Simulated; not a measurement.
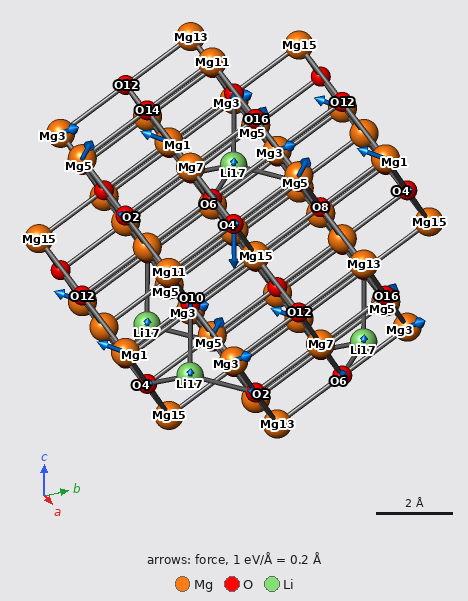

Starting geometry of a defect cell of composition LiMg$_{8}$O$_{8}$ with the computed forces as blue arrows. Style: ball-and-stick. Shown: the atoms within 5.8 Å of the atom that moves most (axes of the conventional cell (3 times the calculation's cell) (origin shifted)), slightly off an axis. Lengths and directions refer to the drawn axes.

It is an interstitial Li in Fm-3m MgO. The run was meant to prepare an end point of a later path (interstitial hop) calculation, from a guessed geometry.

Method: DFT PBE-D3(BJ), scalar-relativistic, plane waves, PAW. Settings: plane-wave cutoff 420 eV; k-point mesh 2 × 2 × 2; occupations gaussian; smearing width 0.02 eV; collinear spin; atoms relaxed in a fixed cell; force threshold 0.03 eV/Å; at most 60 steps.

**What follows when this structure is relaxed?**

It isn't relaxed: the largest force vector, on a Mg atom, is 5.33 eV/Å. The atoms end up moving mostly along the starting forces (cosine between the two patterns 0.98). After 4 accepted moves (5 points after the start) the energy has fallen by 1.787 eV per cell of the calculation. Largest force component: 3.1 eV/Å at the start, 0.012 eV/Å at the end. 1 step only repeated the SCF at the same geometry. A Mg atom moves most: 0.19 Å along −c. Largest moves by element: Mg 0.19 Å, Li 0.09 Å, O 0.05 Å. The lattice vectors keep their values. Some distances before and after: Mg–Mg 3.040 → 2.741 Å, Li–Mg 1.769 → 2.045 Å, Li–Mg 1.883 → 2.045 Å, Li–O 1.954 → 1.814 Å. Among the angles between lasting bonds that change: O–Mg–O 180.0° → 170.7°, O–Mg–O 90.0° → 83.0°, Mg–O–Mg 90.0° → 83.5°. The run took 26 s on 2 threads of Arm Neoverse V2, with other jobs on the host, peak memory 0.58 GiB.

Limits of the set-up: the k-point mesh may be coarse for a cell with partly filled bands; the periodic images lie only 6.1 Å apart, so the values are limited by the cell's size.
